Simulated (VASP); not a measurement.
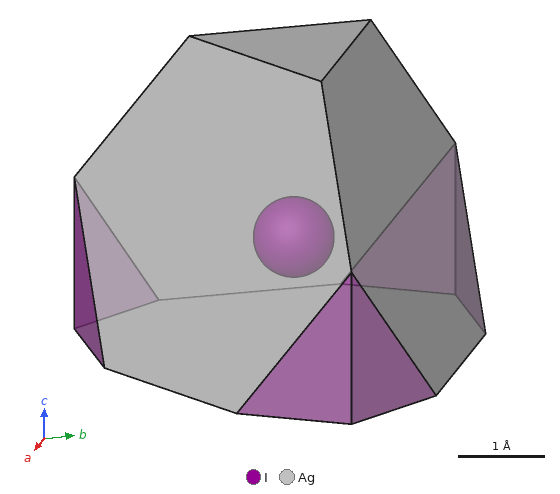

The polyhedron is the computed Voronoi (Dirichlet) cell of the central atom: each face lies in the plane that bisects the line to a neighbour. Central atom: I (2b) in AgI; faces take the colour of the neighbour behind them. Source: an entry of the Crystallography Open Database, as set up for an electronic-structure calculation.

AgI, space group P6_3mc (No. 186), a = 4.590 Å, b = 4.590 Å, c = 7.520 Å, α = 90.00°, β = 90.00°, γ = 120.00°

```csv
site,Wyckoff,x,y,z
I,2b,0.3333,0.6667,0.5000
Ag,2b,0.3333,0.6667,0.1300
```

How many faces does the cell have, and of which kinds?

Answer. 11 faces, index ⟨7,0,0,3,0,0,1⟩.

What is the volume of this Voronoi cell?

Answer. 34.3 Å³, equal to the mean volume per atom.

Tabulate the neighbours by distance and solid angle.

Answer.
| neighbour | faces | distance (Å) | solid angle (% of sphere) |
| --- | --- | --- | --- |
| Ag | 1 | 2.78 | 23.7 |
| Ag | 3 | 2.82 | 65.6 |
| I | 6 | 4.59 | 8.0 |
| Ag | 1 | 4.74 | 2.7 |

The PBEsol single point behind this (4 atoms in its input) took 88 s of wall time on one MPI rank of Intel Xeon Platinum 8259CL (Skylake/Cascade Lake). The command was `mpirun -np 1 vasp_std > vasp.out`. The host was shared with other jobs.
